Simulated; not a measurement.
System: Ga15SiO24 (cell charge +1, with a compensating background) (cell with a defect).

```yaml
crystal:
  lattice:
    - [4.75827, -1.52366, 5.64779]
    - [6.13871, 4.57098, 0.00364]
    - [-1.38044, 6.09464, 5.64415]
  atoms:
    - { symbol: Si, position: [0.84488, 0.83766, 0.83291] }
    - { symbol: Ga, position: [0.09856, 0.58249, 0.58841] }
    - { symbol: Ga, position: [0.59968, 0.08379, 0.08739] }
    - { symbol: Ga, position: [0.34973, 0.33178, 0.33811] }
    - { symbol: Ga, position: [0.90222, 0.41745, 0.41195] }
    - { symbol: Ga, position: [0.15097, 0.16396, 0.16380] }
    - { symbol: Ga, position: [0.64884, 0.66526, 0.66393] }
    - { symbol: Ga, position: [0.40146, 0.91577, 0.91410] }
    - { symbol: Ga, position: [0.03471, 0.78229, 0.16712] }
    - { symbol: Ga, position: [0.27920, 0.53636, 0.92218] }
    - { symbol: Ga, position: [0.78511, 0.03593, 0.42187] }
    - { symbol: Ga, position: [0.53723, 0.28341, 0.66958] }
    - { symbol: Ga, position: [0.71832, 0.46606, 0.07989] }
    - { symbol: Ga, position: [0.96255, 0.21117, 0.83054] }
    - { symbol: Ga, position: [0.46531, 0.71438, 0.33049] }
    - { symbol: Ga, position: [0.21066, 0.96187, 0.58269] }
    - { symbol: O, position: [0.98596, 0.99888, 0.74793] }
    - { symbol: O, position: [0.24769, 0.75595, 0.49414] }
    - { symbol: O, position: [0.74721, 0.25924, 0.99377] }
    - { symbol: O, position: [0.50153, 0.50666, 0.24368] }
    - { symbol: O, position: [0.75082, 0.24612, 0.50382] }
    - { symbol: O, position: [0.99719, 0.99005, 0.25423] }
    - { symbol: O, position: [0.49614, 0.49124, 0.75836] }
    - { symbol: O, position: [0.25513, 0.73986, 0.00811] }
    - { symbol: O, position: [0.08674, 0.56586, 0.34948] }
    - { symbol: O, position: [0.33798, 0.31270, 0.09703] }
    - { symbol: O, position: [0.83356, 0.82498, 0.61458] }
    - { symbol: O, position: [0.60867, 0.05056, 0.83984] }
    - { symbol: O, position: [0.67903, 0.69184, 0.90037] }
    - { symbol: O, position: [0.91045, 0.43669, 0.65475] }
    - { symbol: O, position: [0.41590, 0.93436, 0.14859] }
    - { symbol: O, position: [0.16091, 0.18260, 0.40474] }
    - { symbol: O, position: [0.42380, 0.89671, 0.68557] }
    - { symbol: O, position: [0.67997, 0.65640, 0.43030] }
    - { symbol: O, position: [0.17866, 0.15133, 0.92804] }
    - { symbol: O, position: [0.93203, 0.40171, 0.17966] }
    - { symbol: O, position: [0.32087, 0.34756, 0.57203] }
    - { symbol: O, position: [0.57332, 0.09515, 0.31962] }
    - { symbol: O, position: [0.05548, 0.62494, 0.82115] }
    - { symbol: O, position: [0.83153, 0.84897, 0.04526] }
```

Theory: DFT PBEsol, scalar-relativistic, plane waves, PAW.

> Predict the valence pseudo-density and electron localisation function between the atoms.

Ga–O (1.84 Å): the density is about 0.85 e/Å³ at the midpoint; the ELF peaks at about 0.80 in the valence shell of O, 0.6 Å from its nucleus, and is about 0.40 at the midpoint.
Ga–O (1.91 Å): the density is about 0.73 e/Å³ at the midpoint; the ELF peaks at about 0.85 in the valence shell of O, 0.6 Å from its nucleus, and is about 0.35 at the midpoint.
Ga–O (1.94 Å): ρ at the midpoint is about 0.66 e/Å³; the ELF peaks at about 0.85 in the valence shell of O, 0.6 Å from its nucleus, and is about 0.35 at the midpoint.
Ga–O (1.94 Å): ρ at the midpoint is about 0.66 e/Å³; the ELF peaks at about 0.85 in the valence shell of O, 0.6 Å from its nucleus, and is about 0.35 at the midpoint.

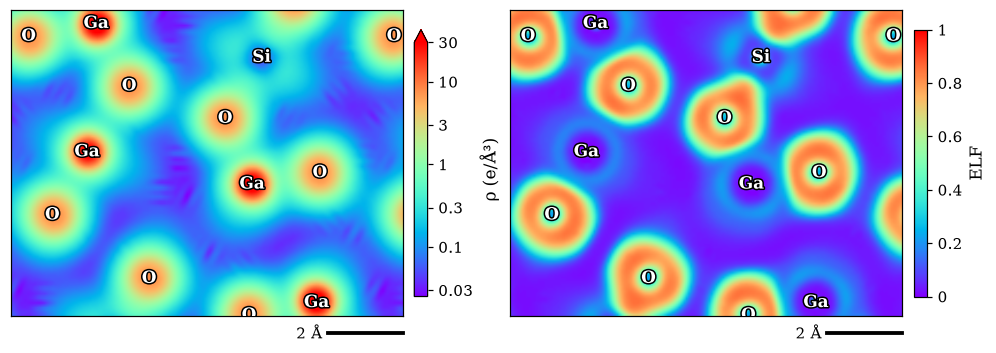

Computed valence pseudo-density and electron localisation function on the (111) plane of the calculation cell, in this order. 

Core electrons are frozen (PAW), and the valence fields are smoothed inside the atomic spheres.

A run of the PBEsol relaxation behind this (40 atoms in its input) took 29 s on 8 threads of Arm Neoverse V2, with a peak memory of 2 GiB. The command was `dft run input.yaml --threads 8 --pin off --max-ram 16384MiB --backend cpu --events-out ev --progress --plain --runs-dir out`. The host was shared, and the program was a development build.
